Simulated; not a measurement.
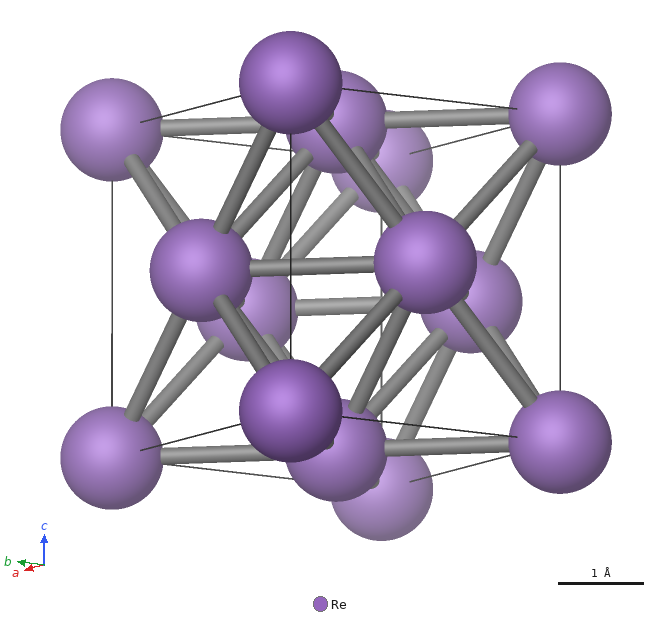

Structure drawing (ball-and-stick), viewed from a general direction. One drawn cell (a repeat of the simulation cell) is framed, with atoms on its boundary repeated.

What is this?

- The element is rhenium.
- Strictly the space group is I4/mmm (No. 139, within 0.01 Å). It is a distorted form of a face-centred cubic structure, space group Fm-3m (No. 225) within 0.25 Å: face-centred cubic (Cu type).
- The cell holds four atoms.
- The Re atoms are each bonded to twelve Re in a cuboctahedral arrangement at about 2.7 Å.
- The bonds build a three-dimensional framework.

The structure was taken from a structure as deposited in the Crystallography Open Database. The cell was then strained or its atoms displaced on purpose. It was run through an electronic-structure code as a DFT input.

Time and hardware: the run behind this took 4.1 s of wall time on one thread of Arm Neoverse V1, with a peak memory of 0.35 GiB. The host was shared with other jobs. The program was a development build.
